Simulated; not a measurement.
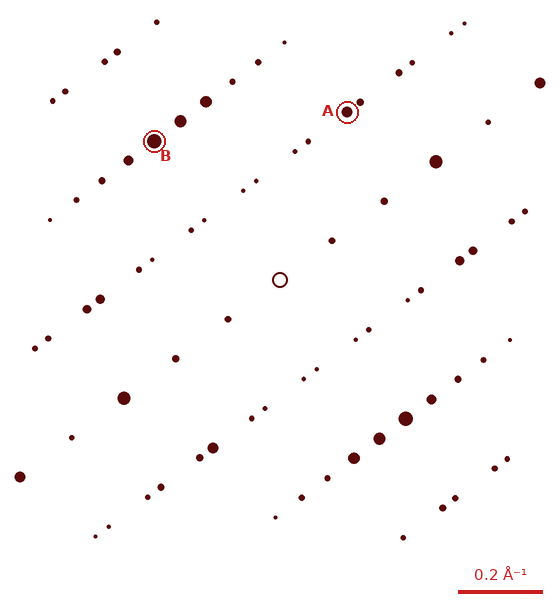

Kinematic zone-axis pattern, calculated for 200 keV electrons with B = 0.8 Å². Two individuals of a reflection twin are superposed (a geometric construction: whether this twin forms is not tested; the second individual is smaller and so fainter). Crystal: TiZn₁₆, space group Cmcm (No. 63), a = 7.701 Å, b = 11.400 Å, c = 11.727 Å, zone axis [111]. Structure: the geometry relaxed with the program, DFT PBE, scalar-relativistic, plane waves, PAW.

In the first individual spot A is -3 1 2 and spot B is -1 -3 4.

On which plane is the crystal twinned?

(1-10). The spot positions of the combined pattern are mirror-symmetric about the row through 2 -2 0 (d = 3.191 Å), which both individuals share, while a single individual has only symmetry 2 without that mirror line. Friedel's law adds a mirror line at right angles, along which no low-index reflection lies.

Which other reflections coincide?

Within the frame only the reflections of the common row coincide.

Run time: the PBE cell relaxation behind this (34 atoms in its input) took 16 min (wall time) on 4 threads of Arm Neoverse V1, with a peak memory of 5 GiB. The host was shared, and the program was a development build.
